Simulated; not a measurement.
```
W O
1.0
     7.36613    0.00000    0.00000
     0.00000    7.74728    0.00000
     0.00000    0.00000    7.57580
W O
8 24
Direct
  0.75191 0.77964 0.02606
  0.74809 0.27964 0.02606
  0.24809 0.22036 0.97394
  0.24809 0.77964 0.47394
  0.75191 0.22036 0.52606
  0.74809 0.72036 0.52606
  0.25191 0.72036 0.97394
  0.25191 0.27964 0.47394
  0.71164 0.74258 0.75954
  0.49954 0.71986 0.03736
  0.28836 0.25742 0.24046
  0.78836 0.75742 0.25954
  0.71764 0.00569 0.01129
  0.99954 0.78014 0.96264
  0.00046 0.21986 0.03736
  0.78836 0.24258 0.75954
  0.00046 0.78014 0.53736
  0.49954 0.28014 0.53736
  0.21764 0.49431 0.98871
  0.99954 0.21986 0.46264
  0.50046 0.28014 0.96264
  0.21764 0.50569 0.48871
  0.71164 0.25742 0.25954
  0.28236 0.00569 0.48871
  0.50046 0.71986 0.46264
  0.71764 0.99431 0.51129
  0.21164 0.24258 0.74046
  0.28236 0.99431 0.98871
  0.78236 0.50569 0.01129
  0.28836 0.74258 0.74046
  0.78236 0.49431 0.51129
  0.21164 0.75742 0.24046
```

Space group Pbcn; a cell that goes back to a database of computed crystals (as listed there, or changed since), not necessarily the ambient phase; computed pressure about 4 GPa in this cell.

Computed with DFT, PBE, plane-wave PAW, default files, scalar-relativistic.

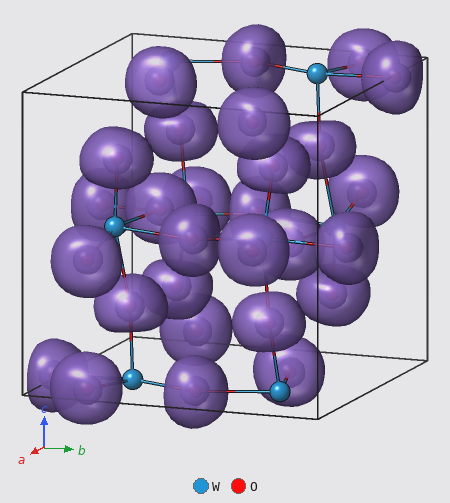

WO₃. Isosurface of the ELF at 0.7 (purple), seen slightly off an axis. Core shells and regions of very low density are left out. Sticks mark near contacts.

In a PAW calculation such maps are meaningful between the atoms, not at the nuclei.

Question: Where are the electrons localised?

Answer: The surface consists of 24 regions wrapped around O (the valence shell of each), counted in one cell of 32 atoms. Any copies at cell faces, edges or corners count once. Profiles from the grid: W–O (1.77 Å): the ELF peaks at about 0.80 in the valence shell of O, 0.5 Å from its nucleus, and drops to about 0.30 between the two atoms. W–O (1.89 Å): the ELF peaks at about 0.80 in the valence shell of O, 0.6 Å from its nucleus, and drops to about 0.25 between the two atoms.

Question: Does the calculation make it a metal, or give it a gap?

Answer: It is gapped, with a Kohn–Sham gap of 1.6 eV at the computed k-points, an upper bound to the gap of this method.

A run of the calculation behind this (32 atoms in its input) took 83 s on one thread of Arm Neoverse V1. Launch command: `dft run input.yaml --threads 1 --pin off --max-ram 2560MiB --backend cpu --events-out ev --progress --plain --runs-dir out`. The host was shared with other jobs. The program was a development build.
